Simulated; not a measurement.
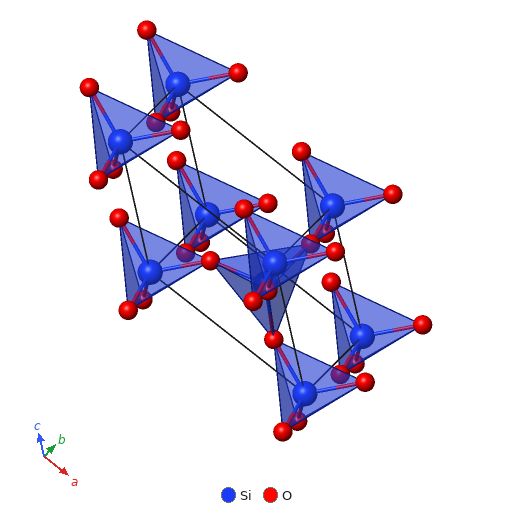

System: SiO₂, space group I-42d (No. 122). The picture shows the cell.

Input of the run:
```
crystal:
  lattice:
    - [-2.5148596363, 2.5148596363, 3.6880495083]
    - [2.5148596363, -2.5148596363, 3.6880495083]
    - [2.5148596363, 2.5148596363, -3.6880495083]
  atoms:
    - { symbol: Si, position: [0.0, 0.0, 0.0] }
    - { symbol: Si, position: [0.75, 0.25, 0.5] }
    - { symbol: O, position: [0.9666561553, 0.625, 0.8416561553] }
    - { symbol: O, position: [0.375, 0.2166561553, 0.3416561553] }
    - { symbol: O, position: [0.7833438447, 0.125, 0.1583438447] }
    - { symbol: O, position: [0.875, 0.0333438447, 0.6583438447] }
basis:
  ecutwfc: 420
kpoints:
  mp_grid: { grid: [8, 8, 8] }
hamiltonian:
  xc: pbe
scf:
  occupations: { method: fixed }
output:
  eigenvalues: true
phonons:
  method: dfpt
  dielectric: true
  rigid_motions: translations
  eigenvectors: true
  qmesh: [4, 4, 4]
  temperatures: { t_max: 1000, t_step: 100 }
  qpath:
    path:
      - [[0.0, 0.0, 0.0], [0.0, 0.0, 0.5], [0.25, 0.25, 0.25], [0.0, 0.5, 0.0], [0.0, 0.0, 0.0], [0.5, 0.5, -0.5], [0.36624493, 0.63375507, -0.36624493]]
      - [[-0.36624493, 0.36624493, 0.36624493], [0.0, 0.0, 0.0]]
      - [[0.0, 0.0, 0.5], [-0.23248986, 0.23248986, 0.5]]
      - [[0.5, 0.5, -0.23248986], [0.5, 0.5, -0.5]]
    npoints: 8
```

Run as:
```bash
dft run input.yaml --threads 4 --pin off --max-ram 12288MiB --backend cpu --events-out ev --progress --plain --runs-dir out
```

Computed with an electronic-structure code: harmonic phonon frequencies at the irreducible points of a q mesh with atoms at rest in the given cell, q in fractions of the reciprocal cell vectors, no long-range term at q = 0, imaginary frequencies are negative, the first points where there are many; plane waves with PAW datasets. Level: PBE, no spin polarisation.

- wave cutoff: 420 eV
- k mesh: 8×8×8
- occupations: fixed
- pressure: 0 GPa
- phonon method: linear response
- q mesh: 4×4×4

Describe the result: the phonon frequencies at several wave vectors (in fractions of the reciprocal vectors of the given cell).

No frequency is imaginary, so the structure is stable to these displacements at the wave vectors computed. The highest mode among the wave vectors computed lies at 1182.8 cm⁻¹, at (0 0 0.25) (at the zone centre itself the field of polar modes is left out).

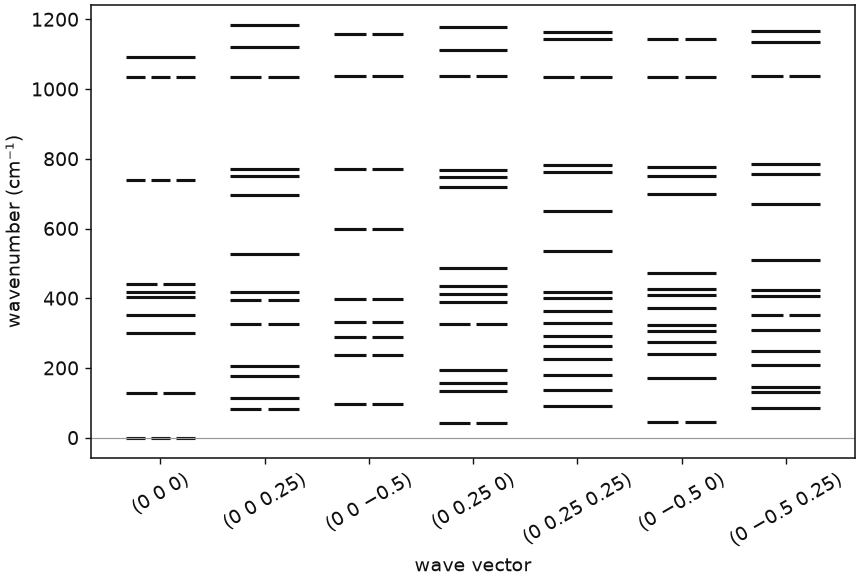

Imaginary frequencies are drawn as negative.

Keep in mind: phonon interpolation lacks quadrupole term.

Time and hardware: the PBE phonon run behind this took 36 min on 4 threads of Arm Neoverse V2, with a peak memory of 2.4 GiB. The host was shared, and the program was a development build.
